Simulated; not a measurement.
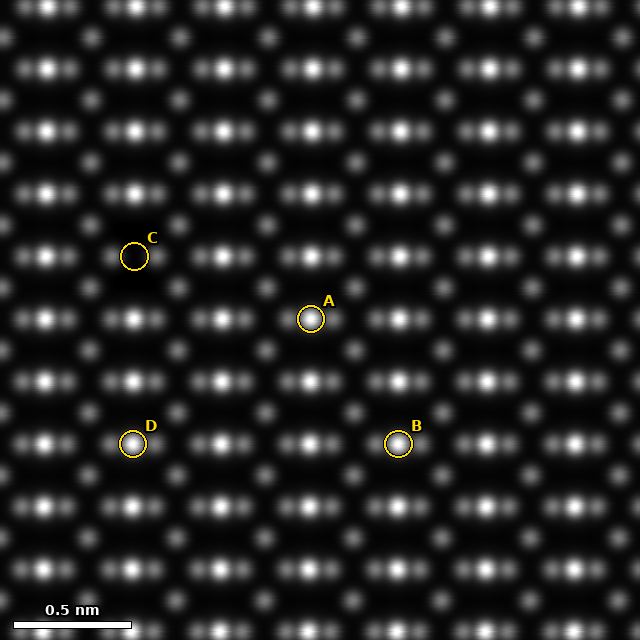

Z-contrast image of Nb3Pb (Pm-3n, No. 223) along [110]. Simulated incoherent Z contrast: every atom adds Z^1.7 spread by a probe of 0.59 Å full width; channelling and multiple scattering are left out. The probe carries 15 % of its weight in a tail 2.5 times as wide. The display is stretched by a gamma of 0.65; percentages refer to the linear signal. A slight drift was added.

The sample is 1 repeat (7.6 Å) thick. One point defect was put into the perfect crystal, without relaxing the atoms around it. Brightness is counted from the darkest point of the image. Host structure: coordinates from a relaxation with the program, DFT, PAW plane waves, pbe.

Which ringed column holds the defect, and does it scatter more or less than its equals?

C; it scatters less. The column holds 1 atom (Pb) through the sample, and one Pb atom is missing, so its peak vanishes.

The run behind this (8 atoms in its input) needed 44 s of wall time on 2 threads (processor not recorded). Command: `dft run input.yaml --threads 2 --pin off --max-ram 3584MiB --backend cpu --events-out ev --progress --plain --runs-dir out`. The program was a development build.
